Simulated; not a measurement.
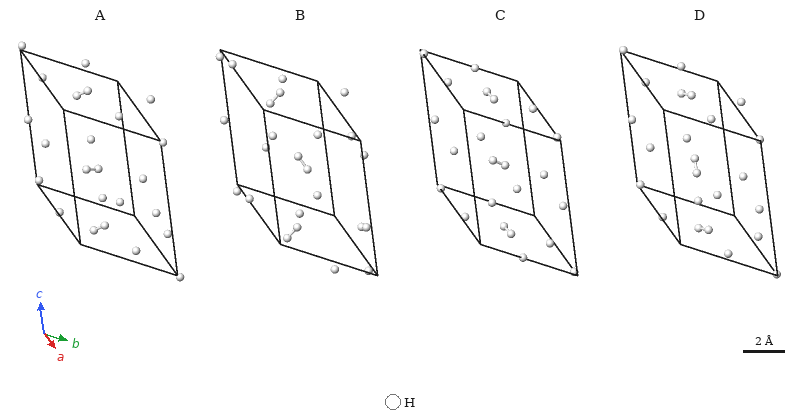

Molecular dynamics of a 16-atom cell of H (set up in Cmce), 75 fs long. 4 frames in shuffled order; frame C is the first. The picture is a ball-and-stick view of the simulation cell, seen from a free direction. Atoms are followed out of the cell.

These are results of DFT PBE, scalar-relativistic, plane waves, PAW, not measurements. Set-up: plane-wave cutoff 420 eV; k-point mesh 2 × 2 × 2; Fermi-Dirac smearing 0.103 eV; volume 1.04 times that of the reference cell; Nosé-Hoover thermostat (NVT); set temperature 1200 K; time step 0.5 fs.

Put the frames in order of time.

Answer. C, D, A, B, at 0 fs, 7.5 fs, 16 fs, 75 fs; the root-mean-square distance from the start grows as 0.00, 0.34, 0.67, 0.99 Å. In the second half of the run the atoms are, in the root-mean-square, this far from where they began (common drift taken out): H 0.97 Å. The molecules turn and drift from their places.

Run time: the PBE dynamics run behind this (16 atoms in its input) took 47 s of wall time on 4 threads (processor not recorded). The command was `dft run input.yaml --threads 4 --pin off --max-ram 5120MiB --backend cpu --events-out ev --progress --plain --runs-dir out`. The program was a development build.
